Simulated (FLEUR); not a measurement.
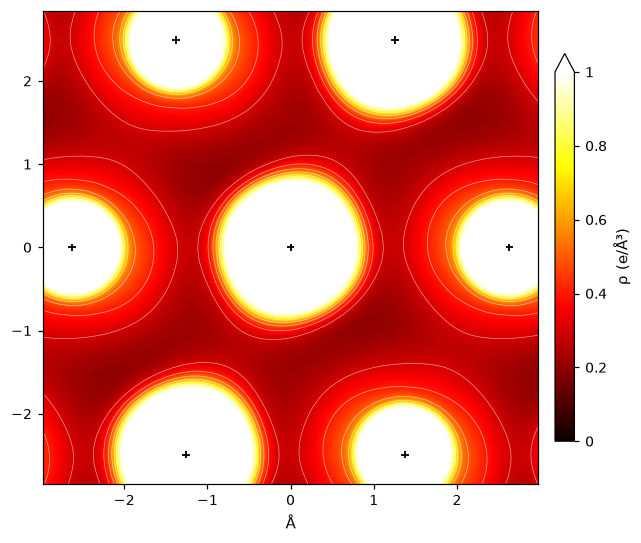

The total electron density on a plane through atoms (crosses mark nuclei in the plane).

The calculation used Kohn-Sham DFT of a periodic cell, SCAN, all-electron (FLEUR).

Candidates:
A. V, a = 3.03 Å, b = 3.03 Å, c = 3.03 Å, α = 90.00°, β = 90.00°, γ = 90.00°. Space group Im-3m; spin-polarised.
B. TiSi, a = 3.63 Å, b = 4.24 Å, c = 3.80 Å, α = 90.00°, β = 90.00°, γ = 90.00°. Space group Cmmm; a cell that goes back to a database of computed crystals (as listed there, or changed since), not necessarily the ambient phase.

Which system is this?

Candidate B: TiSi on the (111) plane of the conventional cell, which holds Ti and Si. Ti–Si (2.63 Å): ρ at the midpoint is about 0.29 e/Å³. Ti–Ti (2.79 Å): ρ at the midpoint is about 0.26 e/Å³.

Wall times: SCAN band structure, 41 s; SCAN single point (2 atoms), 2 min. They ran on one thread of Arm Neoverse V2. Each time covers all that its run computed. The hosts were shared, so the times are rough.
